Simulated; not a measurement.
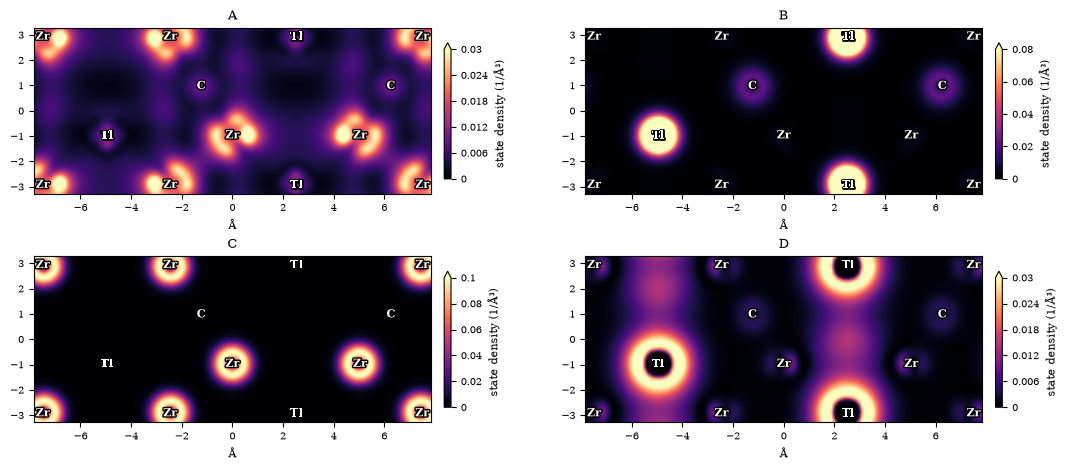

Zr2TlC: densities of the states in four energy windows, on the (110) plane of the conventional cell.

Space group P6_3/mmc. Spin-orbit coupling, left out here, splits and shifts the levels of such heavy elements, by tenths of an eV up to several eV. The cell comes from a database of computed structures, not from a measurement.

The calculation used DFT PBE, scalar-relativistic, plane waves, PAW.

Core electrons are frozen (PAW), so the fields are smoothed inside the atomic spheres.

Question: The windows, about the Fermi level, are −27.1 to −26.3 eV, −11.6 to −9.6 eV, −8.7 to −5.8 eV and 0.0 to +1.2 eV. Which panel shows which?

Answer: Panel A: 0.0 to +1.2 eV, the empty states just over the Fermi level, mainly Zr 4d (80 %) and Tl 6p (10 %).
Panel B: −11.6 to −9.6 eV, a separate group of bands, mainly Tl 5d (80 %) and C 2s (10 %).
Panel C: −27.1 to −26.3 eV, a separate group of bands (semicore or deep states), mainly Zr 4p (over 95 %).
Panel D: −8.7 to −5.8 eV, the lower third of the occupied valence band, mainly Tl 6s (55 %), Tl 6p (20 %) and Zr 4d (10 %).
The characters are Löwdin shares on a minimal set of atomic orbitals.

Cost: of two timed runs behind this (inputs of 8 atoms), the shorter took 23 s of wall time and the longer 57 s, on 2 threads of Arm Neoverse N1. Launch command: `dft run input.yaml --threads 2 --pin off --max-ram 4096MiB --backend cpu --events-out ev --progress --plain --runs-dir out`. The hosts were shared, so the times are rough. The program was a development build.
